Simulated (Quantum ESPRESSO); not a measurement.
## Projected density-of-states run of MgSe (part 1 of 2)

System: MgSe (Fm-3m, 2 atoms in the cell).
Method: Kohn-Sham DFT of a periodic cell, LDA, spin-orbit coupling, PseudoDojo 0.4 FR PBE stringent, no spin polarisation (Quantum ESPRESSO 7.5).

The structure derives from an entry of the Crystallography Open Database. The geometry was changed: volume scaled by 1.04.

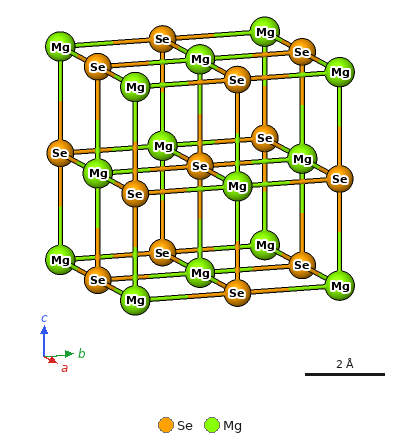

The structure as given in the input (ball-and-stick view of the cell 4 times as large as that of the calculation, set on its symmetry axes, seen slightly off an axis). Near neighbours in the crystal (not all of them lie inside the picture): Se has 6 Mg at 2.76 Å; Mg has 6 Se at 2.76 Å.

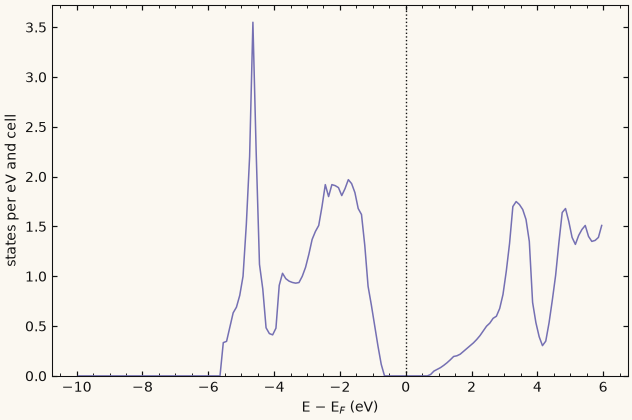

Density of states from the levels on the mesh of the run, whose fine structure reflects that mesh, with energies from the Fermi level of the run. At the top of the window the curve may fall because the computed bands end.

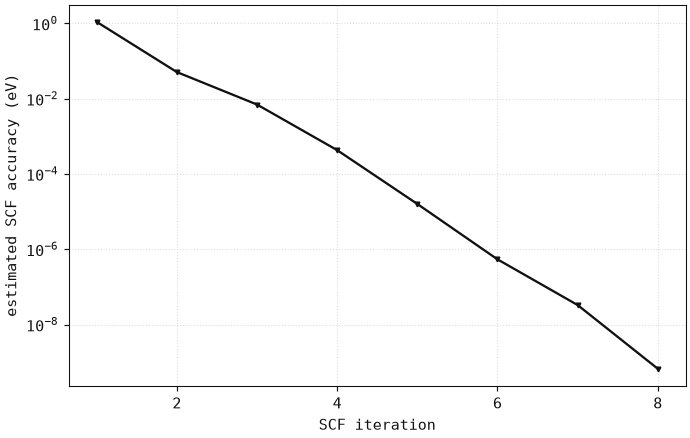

Convergence of the self-consistent field: estimated SCF accuracy against the iteration. The field takes 8 iterations in all.

The input that produced these results follows, with the program's output.

Input:
```
&CONTROL
  calculation = 'scf'
  prefix = 'pwscf'
  outdir = './tmp'
  pseudo_dir = './pseudo'
  tprnfor = .true.
  tstress = .true.
  disk_io = 'low'
/
&SYSTEM
  space_group = 225
  A = 5.52273191
  nat = 2
  ntyp = 2
  ecutwfc = 104
  nbnd = 50
  input_dft = 'pz'
  occupations = 'smearing'
  smearing = 'fd'
  degauss = 0.00367493
  noncolin = .true.
  lspinorb = .true.
/
&ELECTRONS
  conv_thr = 4d-10
  electron_maxstep = 120
  mixing_beta = 0.5
/
ATOMIC_SPECIES
Se    78.9710 Se.upf
Mg    24.3050 Mg.upf
ATOMIC_POSITIONS crystal_sg
Se     0.5000000000    0.0000000000    0.0000000000
Mg     0.0000000000    0.0000000000    0.0000000000
K_POINTS automatic
6 6 6 0 0 0
```

File nscf.in:
```
&CONTROL
  calculation = 'nscf'
  prefix = 'pwscf'
  outdir = './tmp'
  pseudo_dir = './pseudo'
  disk_io = 'low'
/
&SYSTEM
  space_group = 225
  A = 5.52273191
  nat = 2
  ntyp = 2
  ecutwfc = 104
  nbnd = 50
  input_dft = 'pz'
  occupations = 'tetrahedra_opt'
  noncolin = .true.
  lspinorb = .true.
/
&ELECTRONS
  conv_thr = 1d-08
  electron_maxstep = 120
  mixing_beta = 0.5
/
ATOMIC_SPECIES
Se    78.9710 Se.upf
Mg    24.3050 Mg.upf
ATOMIC_POSITIONS crystal_sg
Se     0.5000000000    0.0000000000    0.0000000000
Mg     0.0000000000    0.0000000000    0.0000000000
K_POINTS automatic
9 9 9 0 0 0
```

File projwfc.in:
```
&PROJWFC
  prefix = 'pwscf'
  outdir = './tmp'
  filpdos = 'p'
  Emin = -6
  Emax = 19
  DeltaE = 0.05
/
```

Launched with:
```bash
OMP_NUM_THREADS=1 pw.x -in pw.in > pw.out
OMP_NUM_THREADS=1 pw.x -in nscf.in > nscf.out
OMP_NUM_THREADS=1 projwfc.x -in projwfc.in > projwfc.out
```

The program's output:
```
This program is part of the open-source Quantum ESPRESSO suite
     for quantum simulation of materials; please cite
         "P. Giannozzi et al., J. Phys.:Condens. Matter 21 395502 (2009);
         "P. Giannozzi et al., J. Phys.:Condens. Matter 29 465901 (2017);
         "P. Giannozzi et al., J. Chem. Phys. 152 154105 (2020);
          URL
     in publications or presentations arising from this work. More details at

     IMPORTANT: XC functional enforced from input :
     Exchange-correlation= PZ
                           (   1   1   0   0   0   0   0)
     Any further DFT definition will be discarded
     Please, verify this is what you really want

     G-vector sticks info
     --------------------
     sticks:   dense  smooth     PW     G-vecs:    dense   smooth      PW
     Sum        1555    1555    439                40821    40821    6231

     Using Slab Decomposition

     bravais-lattice index     =            2
     lattice parameter (alat)  =      10.4365  a.u.
     unit-cell volume          =     284.1833 (a.u.)^3
     number of atoms/cell      =            2
     number of atomic types    =            2
     number of electrons       =        34.00
     number of Kohn-Sham states=           50
     kinetic-energy cutoff     =     104.0000  Ry
     charge density cutoff     =     416.0000  Ry
     scf convergence threshold =      4.0E-10
     mixing beta               =       0.5000
     number of iterations used =            8  plain     mixing
     Exchange-correlation= PZ
                           (   1   1   0   0   0   0   0)
     Non magnetic calculation with spin-orbit

     celldm(1)=  10.436451  celldm(2)=   0.000000  celldm(3)=   0.000000
     celldm(4)=   0.000000  celldm(5)=   0.000000  celldm(6)=   0.000000

     crystal axes: (cart. coord. in units of alat)
               a(1) = (  -0.500000   0.000000   0.500000 )
               a(2) = (   0.000000   0.500000   0.500000 )
               a(3) = (  -0.500000   0.500000   0.000000 )

     reciprocal axes: (cart. coord. in units 2 pi/alat)
               b(1) = ( -1.000000 -1.000000  1.000000 )
               b(2) = (  1.000000  1.000000  1.000000 )
               b(3) = ( -1.000000  1.000000 -1.000000 )

     PseudoPot. # 1 for Se read from file:
     Se.upf
     Pseudo is Norm-conserving + core correction, Zval = 24.0
     Generated using ONCVPSP code by D. R. Hamann
     Using radial grid of 1214 points, 10 beta functions with:
                l(1) =   0
                l(2) =   0
                l(3) =   1
                l(4) =   1
                l(5) =   1
                l(6) =   1
                l(7) =   2
                l(8) =   2
                l(9) =   2
               l(10) =   2

     PseudoPot. # 2 for Mg read from file:
     Mg.upf
     Pseudo is Norm-conserving, Zval = 10.0
     Generated using ONCVPSP code by D. R. Hamann
     Using radial grid of 1510 points,  6 beta functions with:
                l(1) =   0
                l(2) =   0
                l(3) =   1
                l(4) =   1
                l(5) =   1
                l(6) =   1

     atomic species   valence    mass     pseudopotential
     Se               24.00    78.97100     Se( 1.00)
     Mg               10.00    24.30500     Mg( 1.00)

     48 Sym. Ops., with inversion, found

   Cartesian axes

     site n.     atom                  positions (alat units)
         1        Se     tau(   1) = (  -0.5000000   0.5000000   0.5000000  )
         2        Mg     tau(   2) = (   0.0000000   0.0000000   0.0000000  )

     number of k points=    16  Fermi-Dirac smearing, width (Ry)=  0.0037
                       cart. coord. in units 2pi/alat
        k(    1) = (   0.0000000   0.0000000   0.0000000), wk =   0.0046296
        k(    2) = (  -0.1666667   0.1666667  -0.1666667), wk =   0.0370370
        k(    3) = (  -0.3333333   0.3333333  -0.3333333), wk =   0.0370370
        k(    4) = (   0.5000000  -0.5000000   0.5000000), wk =   0.0185185
        k(    5) = (   0.0000000   0.3333333   0.0000000), wk =   0.0277778
        k(    6) = (  -0.1666667   0.5000000  -0.1666667), wk =   0.1111111
        k(    7) = (   0.6666667  -0.3333333   0.6666667), wk =   0.1111111
        k(    8) = (   0.5000000  -0.1666667   0.5000000), wk =   0.1111111
        k(    9) = (   0.3333333   0.0000000   0.3333333), wk =   0.0555556
        k(   10) = (   0.0000000   0.6666667   0.0000000), wk =   0.0277778
        k(   11) = (   0.8333333  -0.1666667   0.8333333), wk =   0.1111111
        k(   12) = (   0.6666667  -0.0000000   0.6666667), wk =   0.0555556
        k(   13) = (   0.0000000  -1.0000000   0.0000000), wk =   0.0138889
        k(   14) = (   0.6666667  -0.3333333   1.0000000), wk =   0.1111111
        k(   15) = (   0.5000000  -0.1666667   0.8333333), wk =   0.1111111
        k(   16) = (  -0.3333333  -1.0000000   0.0000000), wk =   0.0555556

     Dense  grid:    40821 G-vectors     FFT dimensions: (  48,  48,  48)

     Check: negative core charge=   -0.000022

     Initial potential from superposition of free atoms

     starting charge      33.9991, renormalised to      34.0000
     Starting wfcs are   36 randomized atomic wfcs +   14 random wfcs

     Self-consistent Calculation

     iteration #  1     ecut=   104.00 Ry     beta= 0.50
     Davidson diagonalization with overlap
     ethr =  1.00E-02,  avg # of iterations =  7.1

     Threshold (ethr) on eigenvalues was too large:
     Diagonalizing with lowered threshold

     Davidson diagonalization with overlap
     ethr =  2.47E-04,  avg # of iterations =  2.5

     total energy              =    -794.05019238 Ry
     estimated scf accuracy    <       0.08434552 Ry

     iteration #  2     ecut=   104.00 Ry     beta= 0.50
     Davidson diagonalization with overlap
     ethr =  2.48E-04,  avg # of iterations =  2.1

     total energy              =    -794.06318913 Ry
     estimated scf accuracy    <       0.00375010 Ry

     iteration #  3     ecut=   104.00 Ry     beta= 0.50
     Davidson diagonalization with overlap
     ethr =  1.10E-05,  avg # of iterations =  5.4

     total energy              =    -794.06336799 Ry
     estimated scf accuracy    <       0.00051378 Ry

     iteration #  4     ecut=   104.00 Ry     beta= 0.50
     Davidson diagonalization with overlap
     ethr =  1.51E-06,  avg # of iterations =  2.6

     total energy              =    -794.06341367 Ry
     estimated scf accuracy    <       0.00003150 Ry

     iteration #  5     ecut=   104.00 Ry     beta= 0.50
     Davidson diagonalization with overlap
     ethr =  9.27E-08,  avg # of iterations =  2.0

     total energy              =    -794.06341660 Ry
     estimated scf accuracy    <       0.00000117 Ry

     iteration #  6     ecut=   104.00 Ry     beta= 0.50
     Davidson diagonalization with overlap
     ethr =  3.44E-09,  avg # of iterations =  2.0

     total energy              =    -794.06341683 Ry
     estimated scf accuracy    <       0.00000004 Ry

     iteration #  7     ecut=   104.00 Ry     beta= 0.50
     Davidson diagonalization with overlap
     ethr =  1.17E-10,  avg # of iterations =  2.0

     total energy              =    -794.06341683 Ry
     estimated scf accuracy    <          2.4E-09 Ry

     iteration #  8     ecut=   104.00 Ry     beta= 0.50
     Davidson diagonalization with overlap
     ethr =  7.12E-12,  avg # of iterations =  2.0

     End of self-consistent calculation

          k = 0.0000 0.0000 0.0000 (  5029 PWs)   bands (ev):

  -198.2464-198.2464-141.5774-141.5774-135.7094-135.7094-135.7094-135.7094
   -67.3710 -67.3710 -38.3322 -38.3322 -38.3322 -38.3322 -37.4456 -37.4456
   -37.4456 -37.4456 -37.4416 -37.4416 -34.1508 -34.1508 -33.8645 -33.8645
   -33.8645 -33.8645  -5.1469  -5.1469   7.3984   7.3984   7.8299   7.8299
     7.8299   7.8299   9.7535   9.7535  15.1621  15.1621  15.1621  15.1621
    15.1727  15.1727  17.7091  17.7091  17.7091  17.7091  18.4888  18.4890
    18.5689  18.5689

          k =-0.1667 0.1667-0.1667 (  5071 PWs)   bands (ev):

  -198.2464-198.2464-141.5774-141.5774-135.7094-135.7094-135.7094-135.7094
   -67.3710 -67.3710 -38.3322 -38.3322 -38.3321 -38.3321 -37.4457 -37.4457
   -37.4456 -37.4456 -37.4416 -37.4416 -34.1510 -34.1510 -33.8651 -33.8651
   -33.8645 -33.8645  -4.9339  -4.9339   5.8460   5.8460   7.4061   7.4061
     7.6739   7.6739  11.1635  11.1635  14.7466  14.7466  15.2677  15.2677
    15.2714  15.2714  16.5396  16.5396  16.5527  16.5527  17.8483  17.8483
    20.8825  20.8828

          k =-0.3333 0.3333-0.3333 (  5090 PWs)   bands (ev):

  -198.2464-198.2464-141.5774-141.5774-135.7094-135.7094-135.7094-135.7094
   -67.3709 -67.3709 -38.3322 -38.3322 -38.3320 -38.3320 -37.4458 -37.4458
   -37.4455 -37.4455 -37.4414 -37.4414 -34.1516 -34.1516 -33.8661 -33.8661
   -33.8646 -33.8646  -4.4355  -4.4355   3.7862   3.7862   7.1388   7.1388
     7.4059   7.4059  11.5099  11.5099  14.1785  14.1785  14.1852  14.1852
    15.7275  15.7275  17.4144  17.4144  18.4093  18.4093  18.4307  18.4307
    24.8754  24.8769

          k = 0.5000-0.5000 0.5000 (  5120 PWs)   bands (ev):

  -198.2464-198.2464-141.5774-141.5774-135.7094-135.7094-135.7094-135.7094
   -67.3709 -67.3709 -38.3322 -38.3322 -38.3320 -38.3320 -37.4458 -37.4458
   -37.4454 -37.4454 -37.4414 -37.4414 -34.1518 -34.1518 -33.8667 -33.8667
   -33.8646 -33.8646  -4.1332  -4.1332   2.9217   2.9217   7.0241   7.0241
     7.2886   7.2886  11.3743  11.3743  13.7313  13.7313  13.7358  13.7358
    15.7809  15.7809  18.7506  18.7506  21.3252  21.3254  21.3741  21.3742
    21.9255  21.9296

          k = 0.0000 0.3333 0.0000 (  5073 PWs)   bands (ev):
```

Run time: the Quantum ESPRESSO run behind this (2 atoms in its input) took 4 min of wall time on one thread of Arm Neoverse V2. The host was shared with other jobs.
